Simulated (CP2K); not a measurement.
**BN: single-point calculation**

- system: BN (2 atoms in the cell)
- method: with the settings of its input (CP2K 2026.2)

The structure derives from a Materials Project entry. The geometry comes from this level: r2scan-rvv10. It belongs to a series of runs on one base structure; here: XC_FUNCTIONAL = OLYP.

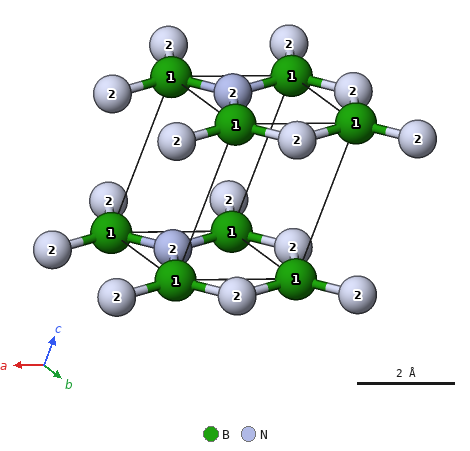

The structure as given in the input (ball-and-stick view of the cell of the calculation, seen at an oblique angle; neighbours outside the cell are drawn fainter; atoms are numbered from 1 in the order of the input). An atom can appear more than once, as a periodic image. Near neighbours in the periodic cell (some may lie outside the picture): B has 3 N at 1.44 Å; N has 3 B at 1.44 Å.

Key numbers

```tsv
quantity	value
outcome	converged
space group (tolerance 0.01 Å)	R3m (160)
electrons treated	8
free energy	−348.8719 eV
band gap	4.64 eV
pressure	17.45 GPa
largest force (length of the vector)	0.054 eV/Å
hardware	2 threads of Arm Neoverse V1, 112 GiB of memory available, shared host
wall time	5.8 s (CPU time 9.4 s)
peak memory	0.18 GiB
```

Settings chosen away from the usual ones: XC_FUNCTIONAL = OLYP.

Input file
```
&GLOBAL
 PROJECT run
 RUN_TYPE ENERGY_FORCE
 PRINT_LEVEL LOW
&END GLOBAL
&FORCE_EVAL
 METHOD QS
 STRESS_TENSOR ANALYTICAL
 &DFT
  BASIS_SET_FILE_NAME BASIS_MOLOPT
  POTENTIAL_FILE_NAME GTH_POTENTIALS
  &QS
   EXTRAPOLATION USE_GUESS
  &END QS
  &MGRID
   CUTOFF 500
   REL_CUTOFF 50
  &END MGRID
  &XC
   &XC_FUNCTIONAL OLYP
   &END XC_FUNCTIONAL
  &END XC
  &KPOINTS
   SCHEME MONKHORST-PACK 7 7 7
   SYMMETRY F
   FULL_GRID F
  &END KPOINTS
  &SCF
   ADDED_MOS 8
   EPS_SCF 1e-6
   MAX_SCF 80
   &DIAGONALIZATION
   &END DIAGONALIZATION
   &MIXING
    METHOD BROYDEN_MIXING
    ALPHA 0.3
   &END MIXING
   &SMEAR
    METHOD FERMI_DIRAC
    ELECTRONIC_TEMPERATURE [K] 232
   &END SMEAR
   &PRINT
    &ITERATION_INFO
    &END ITERATION_INFO
   &END PRINT
  &END SCF
  &PRINT
   &BAND_STRUCTURE
    FILE_NAME bands.bs
    ADDED_MOS 6
    &KPOINT_SET
     UNITS B_VECTOR
     SPECIAL_POINT 0.00000000 0.00000000 0.00000000
     NPOINTS 0
    &END KPOINT_SET
    &KPOINT_SET
     UNITS B_VECTOR
     SPECIAL_POINT -0.34986294 -0.34986294 0.34983562
     NPOINTS 0
    &END KPOINT_SET
    &KPOINT_SET
     UNITS B_VECTOR
     SPECIAL_POINT 0.34986304 -0.65013696 -0.34987477
     NPOINTS 0
    &END KPOINT_SET
    &KPOINT_SET
     UNITS B_VECTOR
     SPECIAL_POINT 0.50000010 -0.49999990 -0.50000010
     NPOINTS 0
    &END KPOINT_SET
    &KPOINT_SET
     UNITS B_VECTOR
     SPECIAL_POINT 0.50000010 -0.49999990 -0.00000010
     NPOINTS 0
    &END KPOINT_SET
    &KPOINT_SET
     UNITS B_VECTOR
     SPECIAL_POINT 0.30046525 -0.69953475 0.19951916
     NPOINTS 0
    &END KPOINT_SET
    &KPOINT_SET
     UNITS B_VECTOR
     SPECIAL_POINT -0.30046515 -0.30046515 0.80044168
     NPOINTS 0
    &END KPOINT_SET
    &KPOINT_SET
     UNITS B_VECTOR
     SPECIAL_POINT 0.00000000 0.00000000 0.50000000
     NPOINTS 0
    &END KPOINT_SET
    &KPOINT_SET
     UNITS B_VECTOR
     SPECIAL_POINT 0.00000005 -0.49999995 0.49998042
     NPOINTS 0
    &END KPOINT_SET
    &KPOINT_SET
     UNITS B_VECTOR
     SPECIAL_POINT 0.31510400 0.38281200 0.02343700
     NPOINTS 0
    &END KPOINT_SET
    &KPOINT_SET
     UNITS B_VECTOR
     SPECIAL_POINT 0.34037222 -0.65962778 0.15961531
     NPOINTS 0
    &END KPOINT_SET
   &END BAND_STRUCTURE
  &END PRINT
 &END DFT
 &SUBSYS
  &CELL
   A 2.50023137 0.00000000 0.00000000
   B -1.25006907 2.16528992 0.00000000
   C -1.24555993 -0.72428987 3.25332864
  &END CELL
  &COORD
   SCALED
   B 0.99103208 0.99141976 -0.00616220
   N 0.65711692 0.32446424 0.99296720
  &END COORD
  &KIND B
   BASIS_SET SZV-MOLOPT-SR-GTH
   POTENTIAL GTH-PBE
  &END KIND
  &KIND N
   BASIS_SET SZV-MOLOPT-SR-GTH
   POTENTIAL GTH-PBE
  &END KIND
 &END SUBSYS
 &PRINT
  &STRESS_TENSOR
  &END STRESS_TENSOR
  &FORCES
  &END FORCES
 &END PRINT
&END FORCE_EVAL
```

Run as:
```bash
cp2k.psmp -i run.inp
```

Log
```
CP2K| version string:                                       CP2K version 2026.2
 CP2K|            -lib tblite libvori libbqb
 CP2K| Input file name                                                   run.inp

 GLOBAL| Force Environment number                                              1
 GLOBAL| Cholesky decomposition library                                ScaLAPACK
 GLOBAL| Direct generalized diagonalization requested                          F
 GLOBAL| Matrix multiplication library                                 ScaLAPACK

 GENERATE|  Preliminary Number of Bonds generated:                             0
 GENERATE|  Achieved consistency in connectivity generation.

 *******************************************************************************
 *******************************************************************************
 **                                                                           **
 **     #####                         ##              ##                      **
 **    ##   ##            ##          ##              ##                      **
 **   ##     ##                       ##            ######                    **
 **   ##     ##  ##   ##  ##   #####  ##  ##   ####   ##    #####    #####    **
 **   ##     ##  ##   ##  ##  ##      ## ##   ##      ##   ##   ##  ##   ##   **
 **   ##  ## ##  ##   ##  ##  ##      ####     ###    ##   ######   ######    **
 **    ##  ###   ##   ##  ##  ##      ## ##      ##   ##   ##       ##        **
 **     #######   #####   ##   #####  ##  ##  ####    ##    #####   ##        **
 **           ##                                                    ##        **
 **                                                                           **
 **                                                ... make the atoms dance   **
 **                                                                           **
 **                      J. Chem. Phys. 152, 194103 (2020)                    **
 **                                                                           **
 *******************************************************************************

 *** available. The full set of unoccupied MOs will be used. Use           ***
 *** 'ADDED_MOS -1' to always use all available MOs and to get rid of this ***
 *** warning.                                                              ***

 TOTAL NUMBERS AND MAXIMUM NUMBERS

  Total number of            - Atomic kinds:                                   2
                             - Atoms:                                          2
                             - Shell sets:                                     2
                             - Shells:                                         4
                             - Primitive Cartesian functions:                  9
                             - Cartesian basis functions:                      8
                             - Spherical basis functions:                      8

  Maximum angular momentum of- Orbital basis functions:                        1
                             - Local part of the GTH pseudopotential:          2
                             - Non-local part of the GTH pseudopotential:      0

 SCF PARAMETERS         Density guess:                                    ATOMIC
                        --------------------------------------------------------
                        max_scf:                                              80
                        max_scf_history:                                       0
                        max_diis:                                              4
                        --------------------------------------------------------
                        eps_scf:                                        1.00E-06
                        eps_scf_history:                                0.00E+00
                        eps_diis:                                       1.00E-01
                        eps_eigval:                                     1.00E-05
                        --------------------------------------------------------
                        level_shift [a.u.]:                             0.000000
                        added MOs                                         4    0
                        --------------------------------------------------------
                        Mixing method:                            BROYDEN_MIXING
                                                charge density mixing in g-space
                        --------------------------------------------------------
                        Smear method:                                FERMI_DIRAC
                        Electronic temperature [K]:                        232.0
                        Electronic temperature [a.u.]:                  7.35E-04
                        Accuracy threshold:                             1.00E-10
                        --------------------------------------------------------
                        No outer SCF

 Extrapolation method: initial_guess

 Number of electrons:                                                          8
 Number of occupied orbitals:                                                  4
 Number of molecular orbitals:                                                 8

 Number of orbital functions:                                                  8
 Number of independent orbital functions:                                      8

 SCF WAVEFUNCTION OPTIMIZATION

  ------------------------------------------------------------------------------
     1 NoMix/Diag. 0.30E+00    0.4     1.62650777       -12.7466763793 -1.27E+01
     2 Broy./Diag. 0.30E+00    0.5     0.08428451       -12.4321407662  3.15E-01
     3 Broy./Diag. 0.30E+00    0.5     0.04956302       -12.7190799780 -2.87E-01
     4 Broy./Diag. 0.30E+00    0.5     0.00681218       -12.8207762914 -1.02E-01
     5 Broy./Diag. 0.30E+00    0.7     0.00298517       -12.8112615386  9.51E-03
     6 Broy./Diag. 0.30E+00    0.5     0.00014923       -12.8203709018 -9.11E-03
     7 Broy./Diag. 0.30E+00    0.4     0.00006913       -12.8209241388 -5.53E-04
     8 Broy./Diag. 0.30E+00    0.5     0.00000606       -12.8208043930  1.20E-04
     9 Broy./Diag. 0.30E+00    0.4     0.00000196       -12.8208109637 -6.57E-06
    10 Broy./Diag. 0.30E+00    0.4     0.00000006       -12.8208066003  4.36E-06

  *** SCF run converged in    10 steps ***

  Electronic density on regular grids:         -7.9999999975        0.0000000025
  Core density on regular grids:                7.9999999992       -0.0000000008
  Total charge density on r-space grids:        0.0000000016
  Total charge density g-space grids:           0.0000000016

  Overlap energy of the core charge distribution:               0.00000115941086
  Self energy of the core charge distribution:                -30.91005782344042
  Core Hamiltonian energy:                                      9.72117709443747
  Hartree energy:                                              12.06294124745754
  Exchange-correlation energy:                                 -3.69486827814935
  Electronic entropic energy:                                  -0.00000000000000
  Fermi energy:                                                 0.26356781536233

  Total energy:                                               -12.82080660028389
  Total energy (extrapolated to T->0):                        -12.82080660028389

 KPOINTS| Band Structure Calculation
 KPOINTS| Number of k-point sets                                              11
 KPOINTS| Number of added MOs/bands                                            6
 KPOINTS| Number of k-points in set    1                                       1
 KPOINTS| In units of b-vector [2pi/Bohr]
 KPOINTS| Special point     1 not specifi     0.000000     0.000000     0.000000
 KPOINTS| Time for k-point line                                            0.002
 KPOINTS| Number of k-points in set    2                                       1
 KPOINTS| In units of b-vector [2pi/Bohr]
 KPOINTS| Special point     1 not specifi    -0.349863    -0.349863     0.349836
 KPOINTS| Time for k-point line                                            0.002
 KPOINTS| Number of k-points in set    3                                       1
 KPOINTS| In units of b-vector [2pi/Bohr]
 KPOINTS| Special point     1 not specifi     0.349863    -0.650137    -0.349875
 KPOINTS| Time for k-point line                                            0.002
 KPOINTS| Number of k-points in set    4                                       1
 KPOINTS| In units of b-vector [2pi/Bohr]
 KPOINTS| Special point     1 not specifi     0.500000    -0.500000    -0.500000
 KPOINTS| Time for k-point line                                            0.002
 KPOINTS| Number of k-points in set    5                                       1
 KPOINTS| In units of b-vector [2pi/Bohr]
 KPOINTS| Special point     1 not specifi     0.500000    -0.500000    -0.000000
 KPOINTS| Time for k-point line                                            0.002
 KPOINTS| Number of k-points in set    6                                       1
 KPOINTS| In units of b-vector [2pi/Bohr]
 KPOINTS| Special point     1 not specifi     0.300465    -0.699535     0.199519
 KPOINTS| Time for k-point line                                            0.002
 KPOINTS| Number of k-points in set    7                                       1
 KPOINTS| In units of b-vector [2pi/Bohr]
 KPOINTS| Special point     1 not specifi    -0.300465    -0.300465     0.800442
 KPOINTS| Time for k-point line                                            0.002
 KPOINTS| Number of k-points in set    8                                       1
 KPOINTS| In units of b-vector [2pi/Bohr]
 KPOINTS| Special point     1 not specifi     0.000000     0.000000     0.500000
 KPOINTS| Time for k-point line                                            0.002
 KPOINTS| Number of k-points in set    9                                       1
 KPOINTS| In units of b-vector [2pi/Bohr]
 KPOINTS| Special point     1 not specifi     0.000000    -0.500000     0.499980
 KPOINTS| Time for k-point line                                            0.002
 KPOINTS| Number of k-points in set   10                                       1
 KPOINTS| In units of b-vector [2pi/Bohr]
 KPOINTS| Special point     1 not specifi     0.315104     0.382812     0.023437
 KPOINTS| Time for k-point line                                            0.002
 KPOINTS| Number of k-points in set   11                                       1
 KPOINTS| In units of b-vector [2pi/Bohr]
 KPOINTS| Special point     1 not specifi     0.340372    -0.659628     0.159615
 KPOINTS| Time for k-point line                                            0.002

 ENERGY| Total FORCE_EVAL ( QS ) energy [hartree]            -12.820805203929190

 FORCES| Atomic forces [hartree/bohr]
 FORCES|   Atom     x               y               z               |f|
 FORCES|      1  1.83036803E-05  4.85678605E-05 -4.19691494E-05   6.67478186E-05
 FORCES|      2 -3.18604477E-04 -9.64466215E-04  2.59401721E-04   1.04832874E-03
 FORCES| Sum    -3.00300797E-04 -9.15898354E-04  2.17432572E-04
 FORCES| Total atomic force                                       9.88092752E-04

 STRESS| Analytical stress tensor [bar]
 STRESS|                        x                   y                   z
 STRESS|      x        2.27230413990E+05   7.29841850607E+00  -3.30240925684E+01
 STRESS|      y        7.29841850607E+00   2.27031715943E+05   1.46078860765E+02
 STRESS|      z       -3.30240925684E+01   1.46078860765E+02   6.93615508534E+04
 STRESS| 1/3 Trace                                             1.74541226929E+05
 STRESS| Determinant                                           3.57825401525E+15

 STRESS| Eigenvectors and eigenvalues of the analytical stress tensor [bar]
 STRESS|                        1                   2                   3
 STRESS| Eigenvalues   6.93614086028E+04   2.27031585630E+05   2.27230686554E+05
 STRESS|      x           0.000209229415     -0.036527566455      0.999332623861
 STRESS|      y          -0.000926492276      0.999332209746      0.036527745297
 STRESS|      z           0.999999548917      0.000933516636     -0.000175247185
```
